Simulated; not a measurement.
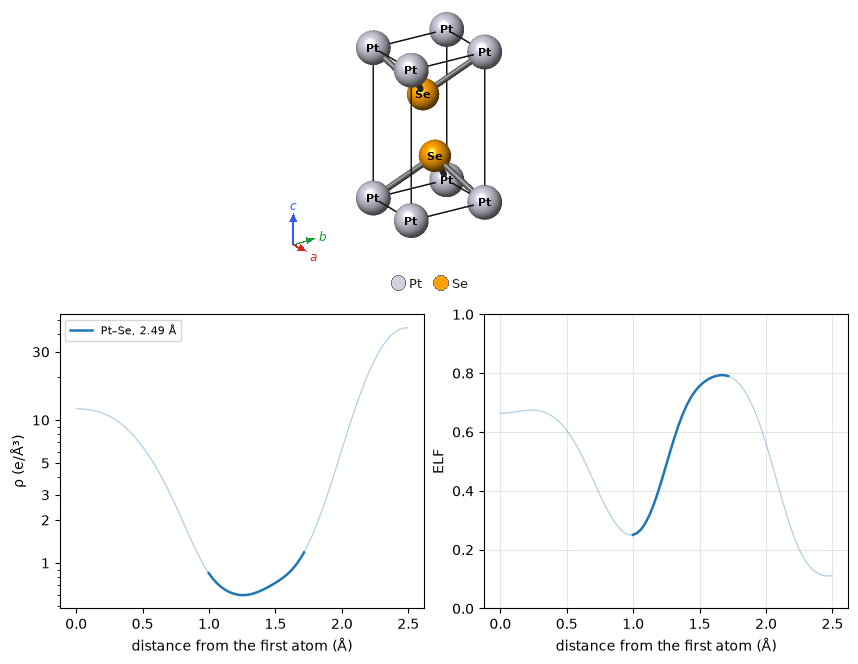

PtSe2. Valence electron density and electron localisation function along straight lines between neighbouring atoms. Thin, pale parts lie inside the atomic spheres. The structure is drawn too.

Space group P-3m1; not relaxed (largest force 0.3 eV/Å); computed pressure about 2 GPa in this cell.

Theory: Kohn-Sham DFT of a periodic cell, PBEsol, built-in PAW.

Core electrons are frozen (PAW), and the valence fields are smoothed inside the atomic spheres.

What can be read from the curves?

Answer. Pt–Se (2.49 Å): ρ is about 0.6 e/Å³ halfway; the ELF is about 0.50 at the midpoint.

The PBEsol band structure behind this (3 atoms in its input) took 7 s of wall time on 2 threads of Arm Neoverse V2, with a peak memory of 0.41 GiB. The host was shared, and the program was a development build.
